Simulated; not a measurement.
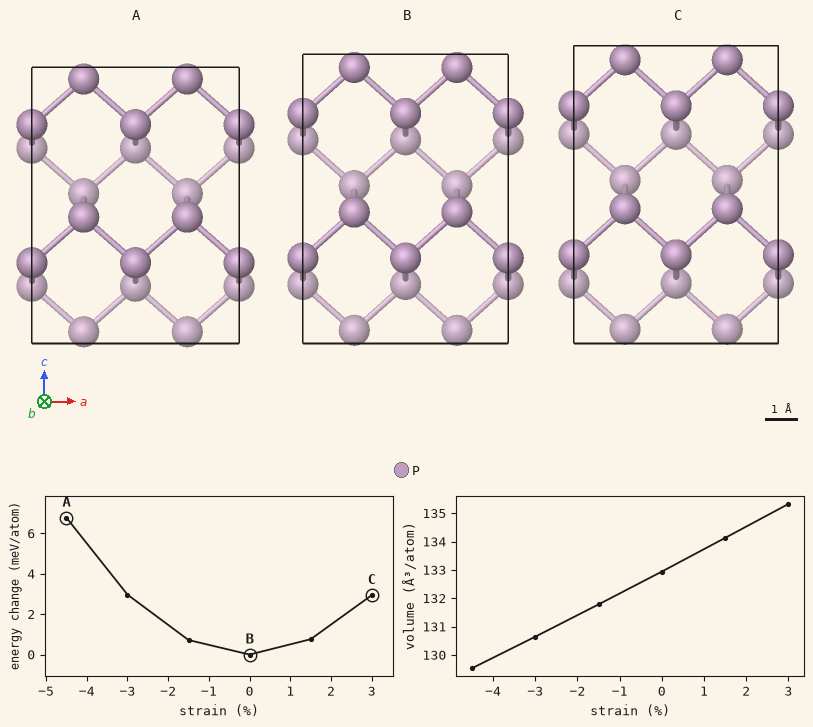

Members of a series of calculations on a crystal of P (set up in Pmna), marked on the first curve. Style: ball-and-stick. Shown: the 2 × 2 repeat of the cell, outlined in the plane, without the vacuum, along the b axis.

Theory: DFT r2SCAN, scalar-relativistic, plane waves, PAW. Set-up: plane-wave cutoff 500 eV; k-point mesh 8 × 1 × 6; occupations gaussian; smearing width 0.02 eV; no spin polarisation.

Which kind of strain is it, and how does the structure respond?

Uniaxial strain along c; a, b and atoms relaxed. A (strain −4.5 %): energy change 6.8 meV/atom, volume 129.53 Å³ per atom. B (strain 0.0 %): energy change 0.0 meV/atom, volume 132.94 Å³ per atom. C (strain 3.0 %): energy change 2.9 meV/atom, volume 135.33 Å³ per atom. The rest compares A with C. In the plane the drawn cell goes a 6.640 → 6.553 Å (−1.3 %), c 8.855 → 9.550 Å (+7.9 %). Some distances before and after: P–P 2.239 → 2.256 Å, P–P 2.210 → 2.204 Å.

Limits of the set-up: without a dispersion correction the spacing of layers or molecules that only dispersion holds together is unreliable.

Wall times with 4 atoms in the input, where recorded: r2SCAN single point, 20 s on one thread of Arm Neoverse V2; r2SCAN cell relaxation (5 runs), 4.7 to 5.4 min each on one thread of Intel Xeon at 2.5 GHz (Skylake/Cascade Lake). The times give a sense of scale, and aren't a controlled comparison. The hosts were shared, and the program was a development build.
